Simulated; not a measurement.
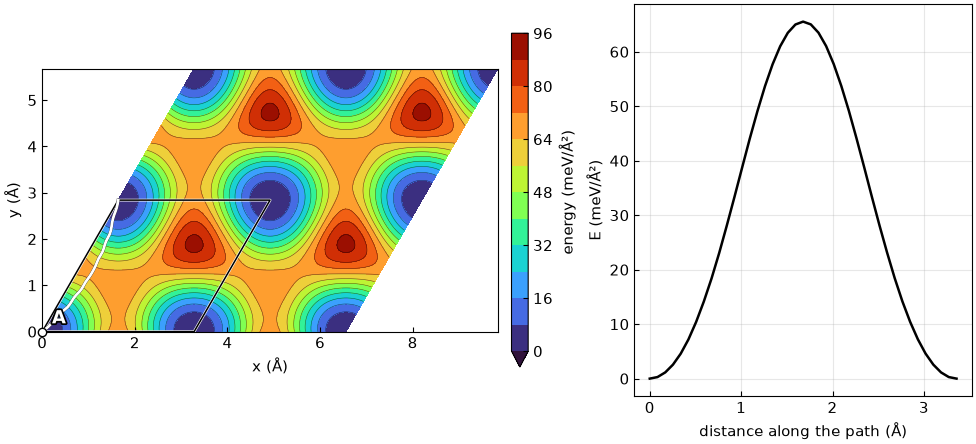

ZnO (P6_3mc, No. 186; 8 atoms in the cell). Gamma surface: rigid slide across a plane, one fault a cell; the plane is (0 0 1) of the conventional cell, and the faces at the cut hold Zn and O. Places are given modulo a cell vector. The map is drawn in real space over the plane of the slide. Nothing is relaxed (rigid halves, spacing across the cut fixed). The scan uses a 6 × 6 grid; 10 points were computed and 26 follow by symmetry. Energies are in meV/Å², from the lowest grid point. The calculation used DFT PBE, scalar-relativistic, plane waves, PAW. Settings: cutoff 520 eV, k-mesh 9×9×3 in the order of the run's cell vectors, gaussian smearing 0.05 eV, no spin polarisation.

The picture shows filled contours, a line along the lowest path, the outline of one cell of the 2 × 2 shown, the energy along the path at the right, the start A. Between grid points the surface is interpolated.

Question: Describe the path and its barrier.

Answer: The easiest path leads from the well at (0/6, 0/6) of the cell vectors to its copy one period on. Its highest point lies about 66 meV/Å² above the bottom of the first well on the interpolated surface, at about (0.10, 0.45) of the cell vectors. The start is the relaxed structure and all else is held, so a fully relaxed path at this level can only be lower.

PAW datasets: the set soft_1.

Run time: the run behind this (8 atoms in its input) took 12 min of wall time on 2 threads of Arm Neoverse N1. Command: `dft run input.yaml --threads 2 --pin off --max-ram 4096MiB --backend cpu --events-out ev --progress --plain --runs-dir out`. The host was shared, and the program was a development build.
